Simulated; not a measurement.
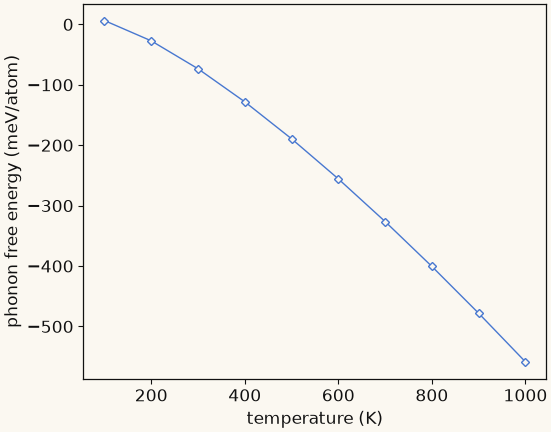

The picture above shows the phonon free energy against temperature.

How it was computed, with an electronic-structure code: plane-wave density functional theory, PAW datasets, Gaussian smearing 0.05 eV: harmonic lattice thermodynamics at fixed volume from displacements in the supercell given; kB is Boltzmann's constant. Level: PBEsol, no spin polarisation.

Q: For which of these solids was it computed?
A. RbScS₂, R-3m (No. 166), 23.5 Å³/atom
B. CaI₂, P-3m1 (No. 164), 40.2 Å³/atom
C. MgO, Fm-3m (No. 225), 9.4 Å³/atom

A: B, CaI₂: phonon free energy from −559 meV/atom to 6 meV/atom. The others give: RbScS₂, phonon free energy from −376 meV/atom to 30 meV/atom; MgO, phonon free energy from −160 meV/atom to 72 meV/atom.

For CaI₂, limits of the calculation: no dispersion term, layers or molecules are underbound.

Cost: 3 timed runs behind this (PBEsol phonon) took 52 s to 6.1 min of wall time each, on 4 threads of Arm Neoverse V1 or Arm Neoverse V2. The hosts were shared, so the times are rough. The program was a development build.
